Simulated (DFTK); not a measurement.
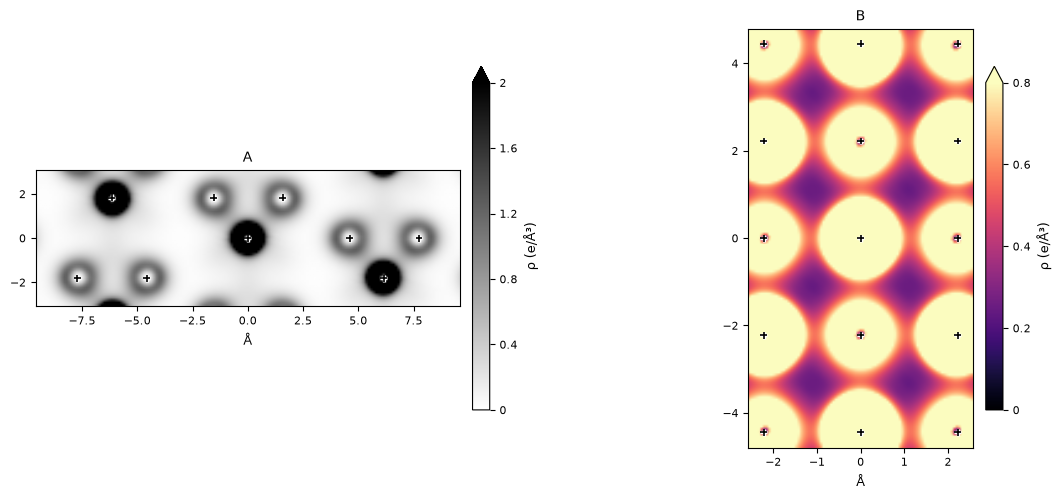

The valence charge density (pseudo) of 2 systems, each on a plane through atoms (crosses mark nuclei in the plane).

Computed with DFTK 0.8.2, Kohn-Sham DFT of a periodic cell, PBEsol, dojo.nc.sr.PBEsol.v0_4_1.standard.upf.

System 1: TaC, the (100) plane of the conventional cell. Space group Fm-3m.

```
Ta C
1.0
     4.44600    0.00000    0.00000
     0.00000    4.44600    0.00000
     0.00000    0.00000    4.44600
Ta C
4 4
Direct
  0.00000 0.00000 0.00000
  0.50000 0.50000 0.00000
  0.50000 0.00000 0.50000
  0.00000 0.50000 0.50000
  0.50000 0.00000 0.00000
  0.00000 0.50000 0.00000
  0.00000 0.00000 0.50000
  0.50000 0.50000 0.50000
```

System 2: WS2, the (110) plane of the conventional cell. Space group R3m; not relaxed (largest force 0.6 eV/Å).

```xyz
9
Lattice="-1.5790 2.7349 0.0000 3.1580 0.0000 0.0000 0.0000 0.0000 -18.4900" Properties=species:S:1:pos:R:3 pbc="T T T"
W     1.5790    0.9116  -12.3267
W     0.0000    1.8233   -6.1633
W     0.0000    0.0000    0.0000
S     0.0000    1.8233  -13.9106
S     0.0000    0.0000   -7.7473
S     1.5790    0.9116   -1.5840
S     1.5790    0.9116  -16.9437
S     0.0000    1.8233  -10.7802
S     0.0000    0.0000   -4.6170
```

### Match each panel to its system.

Panel A is system 2, WS2: the plane holds W and S. W–S (2.42 Å): ρ at the midpoint is about 0.62 e/Å³. Panel B is system 1, TaC: the plane holds Ta and C. Ta–C (2.22 Å): the density is about 0.58 e/Å³ at the midpoint.

Cost: of two timed runs behind this (PBEsol single point; inputs of 2 to 3 atoms), the shorter took 2.3 min of wall time and the longer 28 min, on one thread of AMD EPYC 7R43 (Zen 3) or Intel Xeon 6975P-C (Granite Rapids). Launch command: `julia --threads=1 run.jl`. The hosts were shared, so the times are rough.
